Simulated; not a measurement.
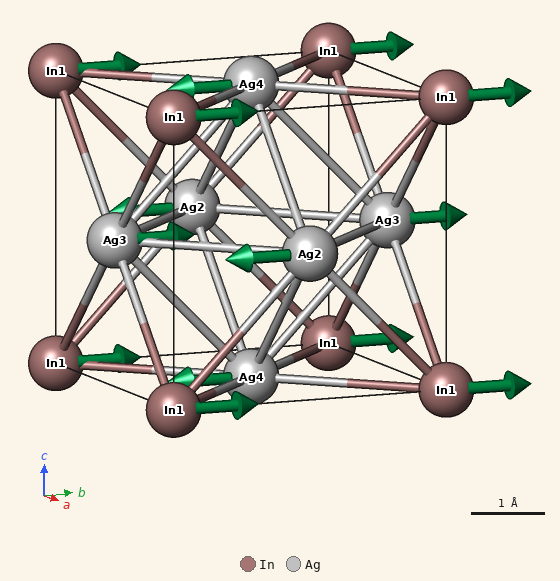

Phonons of crystalline InAg3 relaxed at 2 GPa, space group Pm-3m (No. 221), at the zone centre. The optical levels lie at 102 (×3), 108 (×3), 165 (×3) cm⁻¹. One mode is drawn. The green arrows are the displacements of the atoms (eigenvector over the root of the mass), of arbitrary overall length and sign. A ball-and-stick model of the cell of the calculation, seen slightly off an axis.

Method: DFT PBEsol, scalar-relativistic, plane waves, PAW. Settings: plane-wave cutoff 420 eV; k-point mesh 10 × 10 × 10; occupations fermi dirac; smearing width 0.15 eV; target pressure 2 GPa; no spin polarisation.

The frequencies depend somewhat on the k-mesh and the smearing.

Q: To which level does it belong?

A: The level at 165 cm⁻¹. This is the T₁u mode (triply degenerate; one member of the set is drawn), the highest optical level, infrared-active by symmetry. All motion is along b; the kinetic energy is shared as Ag 72 %, In 28 %. In this calculation the crystal has no gap, so free carriers would screen its infrared response.

The PBEsol phonon run behind this needed 5 min on one thread of Arm Neoverse V1, with a peak memory of 1.9 GiB. The command was `dft run input.yaml --threads 1 --pin off --max-ram 3072MiB --backend cpu --events-out ev --progress --plain --runs-dir out`. The host was shared with other jobs. The program was a development build.
